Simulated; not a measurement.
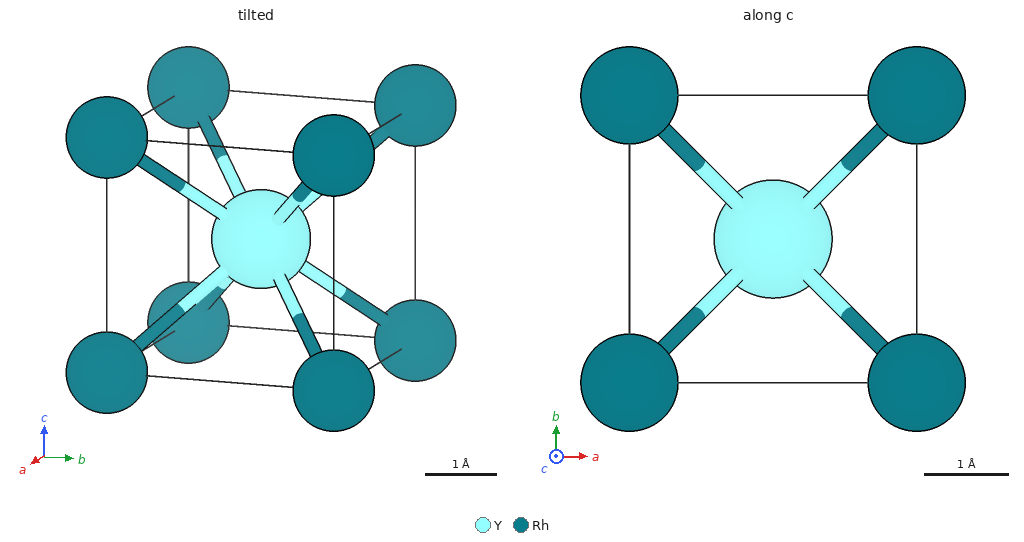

Shown here is a ball-and-stick view of the crystal, taken slightly off an axis and along the c axis. Thin lines show the conventional unit cell, with boundary atoms drawn in all their periodic places. Cell: a = 3.43 Å, b = 3.43 Å, c = 3.43 Å, α = 90.00°, β = 90.00°, γ = 90.00°.

Provenance: a structure as deposited in the Crystallography Open Database. Earlier steps of the study may have refined or changed the cell and positions. The program was used for an electronic-structure calculation on it.

Caption:

Answer. The stoichiometry is YRh. The lattice is primitive cubic and the space group Pm-3m (No. 221). Type of structure: caesium chloride (CsCl, B2) type. Cell content 1 Y, 1 Rh; Z = 1. Each Y atom is coordinated by eight Rh in a cubic arrangement at about 3.0 Å. The Rh atoms are each bonded to eight Y in a cubic arrangement at about 3.0 Å. The bonds build a three-dimensional framework.

The calculation used DFT PBEsol, scalar-relativistic, plane waves, PAW, with plane-wave cutoff 420 eV, k-grid 12×12×12, Gaussian smearing of 0.1 eV, no spin polarisation.

How large a gap does the method give, if there is one?

Answer. No gap: in this calculation bands cross the Fermi level.

What charge does Bader's analysis assign to each element?

Answer. Y +1.49 e; Rh -1.49 e.

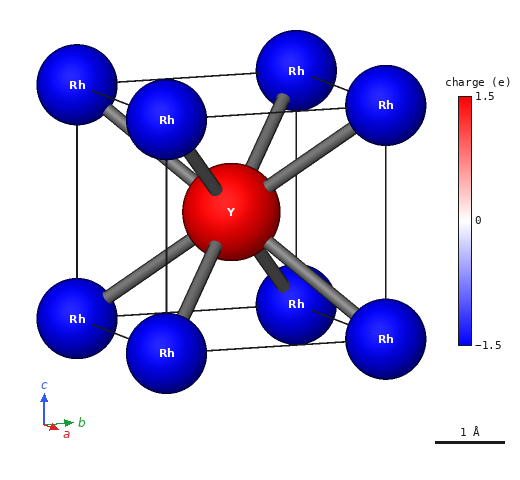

The atoms coloured by those charges. The run's cell of 2 atoms is drawn.

Is the structure in equilibrium?

Answer. No. All forces vanish to within 0.01 eV/Å. The pressure is -4.9 GPa, so the cell would contract.

The PBEsol single point behind this (2 atoms in its input) took 18 s on one thread (processor not recorded). The command was `dft run input.yaml --threads 1 --pin off --max-ram 2560MiB --backend cpu --events-out ev --progress --plain --runs-dir out`. The program was a development build.
